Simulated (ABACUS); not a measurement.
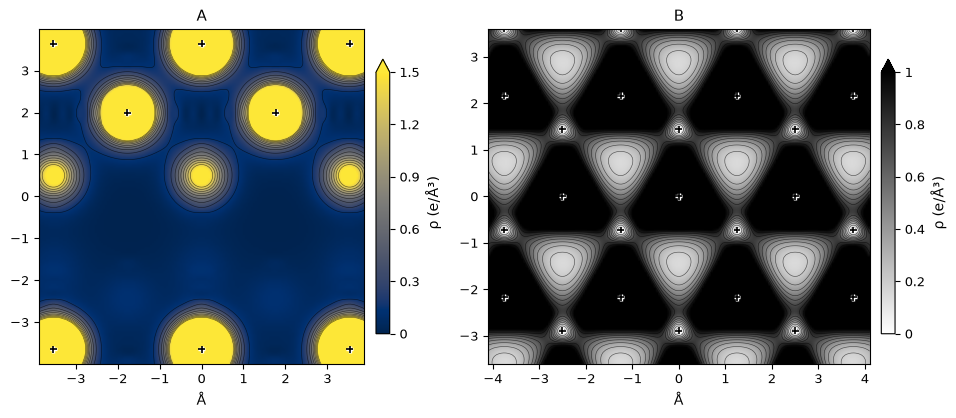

The valence pseudo-density of 2 systems, each on a plane through atoms (crosses mark nuclei in the plane).

Method: Kohn-Sham DFT of a periodic cell, PBEsol, SPMS ONCV 1.0 PBE in ABACUS.

System 1: BN, the (001) plane of the conventional cell. Space group R3m; a structure from a database of computed crystals, not necessarily the ambient phase.

```
CELL_PARAMETERS angstrom
2.50224 0.00000 0.00000
-1.25112 2.16701 0.00000
0.00000 0.00000 10.11880
ATOMIC_POSITIONS crystal
N 0.66667 0.33333 0.00057
N 0.33333 0.66667 0.33390
N 0.00000 0.00000 0.66724
B 0.00000 0.00000 0.00033
B 0.66667 0.33333 0.33366
B 0.33333 0.66667 0.66700
```

System 2: CaF₂, the (011̄) plane of the conventional cell. Space group Pmc2₁; a structure from a database of computed crystals, not necessarily the ambient phase; computed pressure about −4 GPa in this cell.

```xyz
6
Lattice="3.5325 0.0000 0.0000 0.0000 4.1674 0.0000 0.0000 0.0000 5.9778" Properties=species:S:1:pos:R:3 pbc="T T T"
Ca    0.0000    3.5633    1.2070
Ca    0.0000    0.6042    4.1959
F     1.7663    3.7939    2.8698
F     0.0000    1.5287    2.0983
F     0.0000    2.6387    5.0871
F     1.7663    0.3736    5.8587
```

Question: Match each panel to its system.

Answer: Panel A is system 2, CaF₂: the plane holds Ca and F. Ca–F (2.42 Å): ρ at the midpoint is about 0.2 e/Å³. Panel B is system 1, BN: the plane holds N and B. B–N (1.44 Å): ρ is about 1.8 e/Å³ halfway.

Timing: of two timed runs behind this (PBEsol band structure; inputs of 2 to 6 atoms), the shorter needed 13 s of wall time and the longer 91 s, on 4 MPI ranks of AMD EPYC 9R45 (Zen 5) or Intel Xeon Platinum 8259CL (Skylake/Cascade Lake). The hosts were shared with other jobs, which can slow a run.
